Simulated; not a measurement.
System: AlP, space group P6_3mc (No. 186).

The given structure:
```yaml
crystal:
  lattice:
    - [3.72907, 0.00000, 0.00000]
    - [-1.86453, 3.22947, 0.00000]
    - [0.00000, 0.00000, 6.13363]
  atoms:
    - { symbol: Al, position: [0.33333, 0.66667, 0.00041] }
    - { symbol: Al, position: [0.66667, 0.33333, 0.50041] }
    - { symbol: P, position: [0.33333, 0.66667, 0.37459] }
    - { symbol: P, position: [0.66667, 0.33333, 0.87459] }
```

How it was computed, with an electronic-structure code: optical phonons of an insulator on the approach to the zone centre along x, y and z with the field of polar modes, imaginary frequencies are negative; plane waves with PAW datasets. Level: PBEsol, no spin polarisation.

```csv
setting,value
wave cutoff,420 eV
k mesh,12×12×6
occupations,fixed
pressure,11 GPa
```

Describe the result: the polar optical modes, transverse and longitudinal, for each direction of approach to the zone centre.

Along x the polar lines lie at 484.6, 488.8, 537.6 cm⁻¹; along y the polar lines lie at 484.6, 488.8, 537.6 cm⁻¹; along z the polar lines lie at 488.8, 539.5 cm⁻¹ (lines above 2 % of the strongest).

```tsv
at	frequency (cm⁻¹)	degeneracy	dipole strength ((D/Å)²/amu)
x	71.6	2	0
x	344.9	1	0
x	459.0	1	0
x	483.0	2	0
x	484.6	1	16.9
x	488.8	1	14.3
x	537.6	1	14.3
y	71.6	2	0
y	344.9	1	0
y	459.0	1	0
y	483.0	2	0
y	484.6	1	16.9
y	488.8	1	14.3
y	537.6	1	14.3
z	71.6	2	0
z	344.9	1	0
z	459.0	1	0
z	483.0	2	0
z	488.8	2	28.7
z	539.5	1	16.9
```

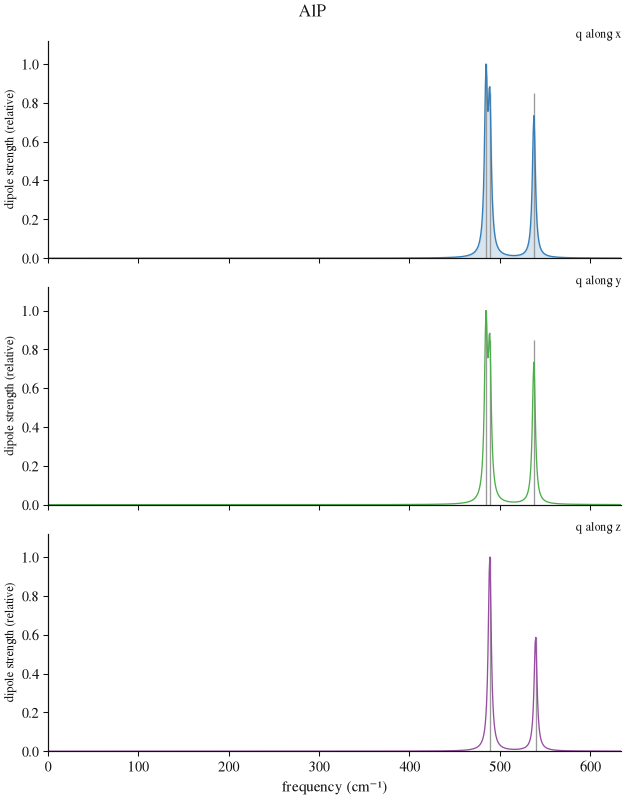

Lines are broadened by Lorentzians of 4 cm⁻¹ full width; each panel is scaled to its strongest line.

Time and hardware: the PBEsol phonon run behind this took 2.6 min on one thread of AMD EPYC 7R43 (Zen 3), with a peak memory of 1.2 GiB. Launch command: `dft run input.yaml --threads 1 --pin off --max-ram 3072MiB --backend cpu --events-out ev --progress --plain --runs-dir out`. The host was shared with other jobs. The program was a development build.
